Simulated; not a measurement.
The coordinates of a crystal:

```
CELL_PARAMETERS angstrom
5.79042 0.00000 0.00000
-2.89521 5.01465 0.00000
0.00000 0.00000 10.44112
ATOMIC_POSITIONS crystal
Zr 0.99544 0.66667 0.16667
Zr 0.33333 0.32877 0.16667
Zr 0.67123 0.00456 0.16667
S 0.33333 0.66667 0.00144
S 0.33333 0.66667 0.33189
Zr 0.66211 0.00000 0.50000
Zr 0.00000 0.66211 0.50000
Zr 0.33789 0.33789 0.50000
S 0.00000 0.00000 0.33478
S 0.00000 0.00000 0.66522
Zr 0.32877 0.33333 0.83333
Zr 0.66667 0.99544 0.83333
Zr 0.00456 0.67123 0.83333
S 0.66667 0.33333 0.66811
S 0.66667 0.33333 0.99856
```

**Give a crystallographic description of this input.**

The solid is Zr₃S₂. The atoms follow space group R32 (No. 155); the Bravais lattice is rhombohedral (trigonal R). With Z = 3, the cell contains 9 Zr, 6 S. The coordination shell of Zr holds four S at 2.60 to 2.61 Å. Each S atom is coordinated by six Zr in a trigonal prismatic arrangement at 2.60 to 2.61 Å. Some metal-metal contacts may not be counted. The bonds build a three-dimensional framework.

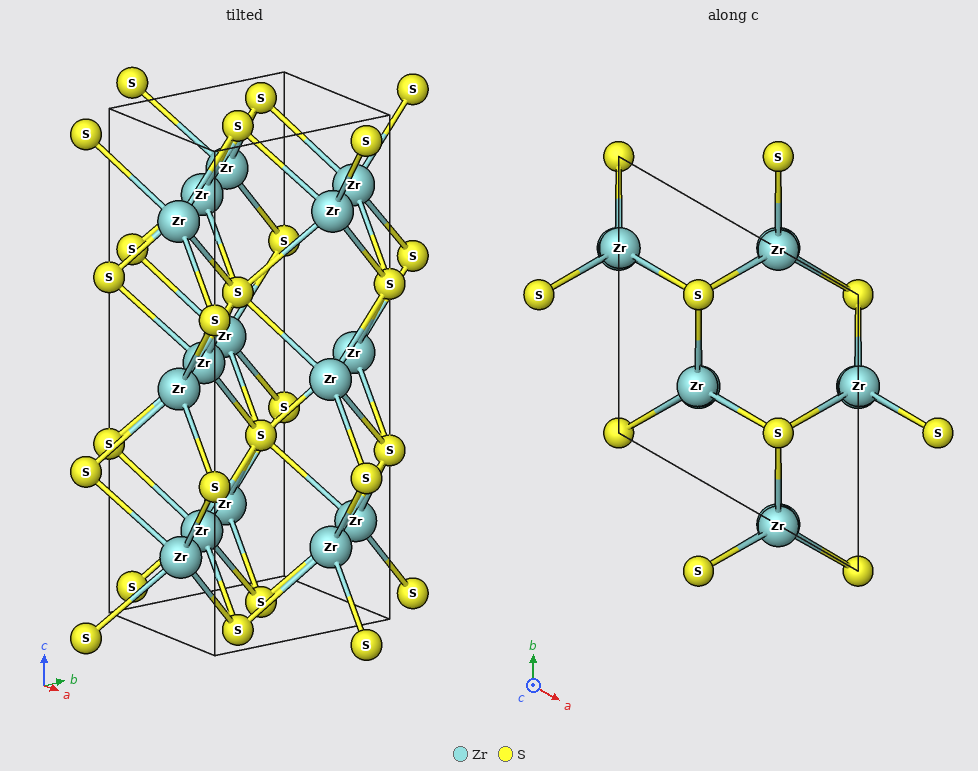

Drawn in the ball-and-stick manner and seen slightly off an axis and along the c axis. The parallelepiped is the conventional unit cell. Some neighbours outside the box are added.

It derives from a structure listed in the Materials Project. Earlier steps of the study, as a rule a relaxation of our own, may have changed the cell and positions, so they can lie some per cent off the listed ones. A calculation with the program used it as input.

A run of the PBE single point behind this (5 atoms in its input) took 44 s on one thread of Intel Xeon Platinum 8488C (Sapphire Rapids), with a peak memory of 0.7 GiB. The command was `dft run input.yaml --threads 1 --pin off --max-ram 2560MiB --backend cpu --events-out ev --progress --plain --runs-dir out`. The host was shared, and the program was a development build.
